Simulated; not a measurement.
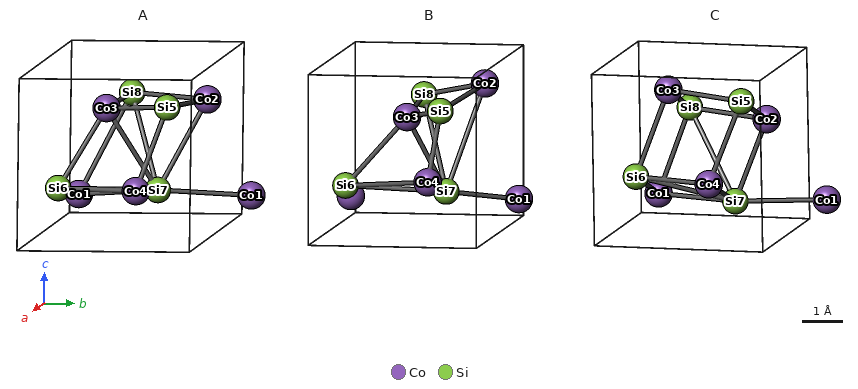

3 geometries from one relaxation of solid CoSi (set up in P1), in shuffled order. The picture is a ball-and-stick view of the cell of the calculation, seen slightly off an axis.

Case: all atoms moved at random, sigma 0.4 Å for each component, cell strained at random, sigma 0.01; relaxed back.

The calculation used DFT PBE, scalar-relativistic, plane waves, PAW. Set-up: plane-wave cutoff 420 eV; k-point mesh 8 × 8 × 8; occupations gaussian; smearing width 0.15 eV; no spin polarisation; cell and atoms relaxed; force threshold 0.01 eV/Å; at most 80 steps.

Put them in the order of the run, from the start to the converged end.

B, A, C. They are steps 0, 3, 11, at +29.605 eV per cell of the calculation, +3.016 eV per cell of the calculation relative to the last. The largest move relative to the cell is that of Co3, 0.93 Å along [0 −1 1]. By element the largest moves are Co 0.93 Å, Si 0.63 Å. Cell: a 4.384 → 4.431 Å (+1.1 %), b 4.423 → 4.431 Å (+0.2 %), c 4.415 → 4.431 Å (+0.4 %), α 88.0° → 90.0°, γ 90.5° → 90.0°. Volume +1.7 %. Near-neighbour distances that change, for instance: Co3–Si7 2.396 → 3.626 Å, Co1–Co2 1.644 → 2.725 Å, Si5–Si8 1.672 → 2.743 Å, Co3–Si5 3.433 → 2.432 Å. New near contacts form, among them: Co2–Si6 (3.13 → 2.32 Å). Near contacts open, among them: Co1–Co2 (1.64 → 2.72 Å), Co1–Co4 (1.87 → 2.72 Å), Co3–Si7 (2.40 → 3.63 Å). Bond angles that change, for instance: Si5–Co2–Si7 113.0° → 68.6°, Si5–Co2–Si7 68.1° → 111.1°, Si7–Co3–Si8 111.6° → 139.4°. The space group (tolerance 0.01 Å) goes from P1 (No. 1) to P2_13 (No. 198). After 9 accepted moves (11 points after the start) the energy has fallen by 29.605 eV per cell of the calculation. Largest force component: 27 eV/Å at the start, 0.00028 eV/Å at the end. The pressure goes from 142.15 to 0.00 GPa. The SCF was repeated twice at an unchanged geometry on a basis and grid sized afresh for the cell, which shifted the energy by 1.4 meV per cell of the calculation at most.

Limits of the set-up: an element that often carries a moment was run without spin polarisation.

Run time: the PBE cell relaxation behind this (8 atoms in its input) took 12 min (wall time) on 2 threads of Intel Xeon Platinum 8375C (Ice Lake), with a peak memory of 1.1 GiB. Launch command: `dft run input.yaml --threads 2 --pin off --max-ram 5120MiB --backend cpu --events-out ev --progress --plain --runs-dir out`. The host was shared, and the program was a development build.
